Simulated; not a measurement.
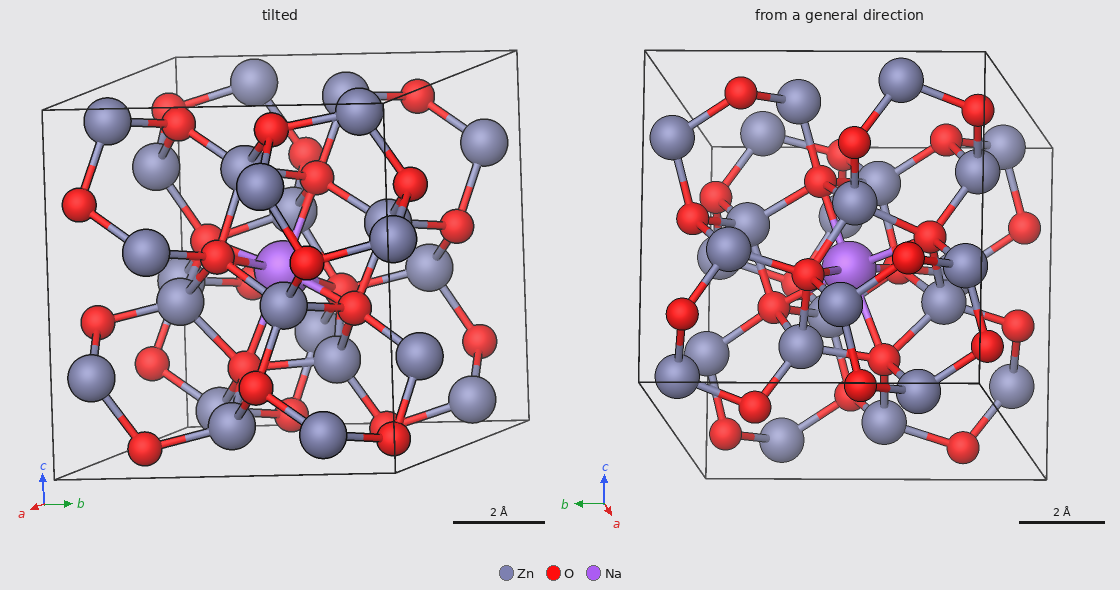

This ball-and-stick model is shown slightly off an axis and from a general direction. The lines enclose the supercell; boundary atoms appear with their images. The host is ZnO, in a cell of 48 sites, and the cell carries a charge of +1.

> What imperfection does the supercell contain?

An interstitial sodium atom. It is bonded to six O in a distorted octahedral arrangement at about 2.2 to 2.4 Å.

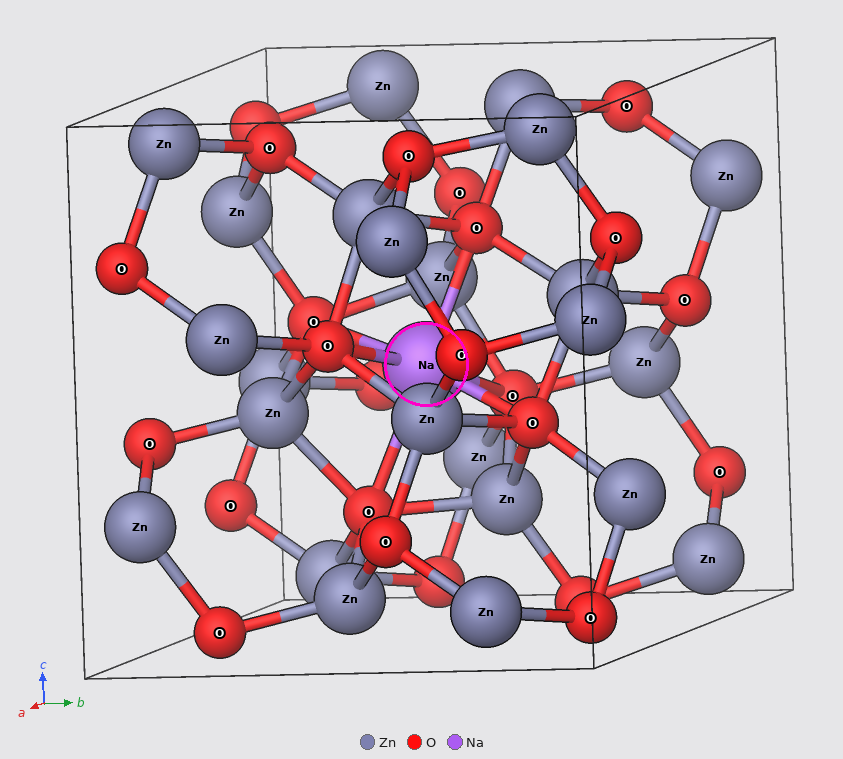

The same cell with a ring at the defect's site.

The atoms were relaxed in the host's cell with the program, DFT PBE, scalar-relativistic, plane waves, PAW.

A run of the PBE relaxation behind this (49 atoms in its input) took 80 s (wall time) on 4 threads of Arm Neoverse V1, with a peak memory of 1.8 GiB. The machine was shared, and the program was a development build.
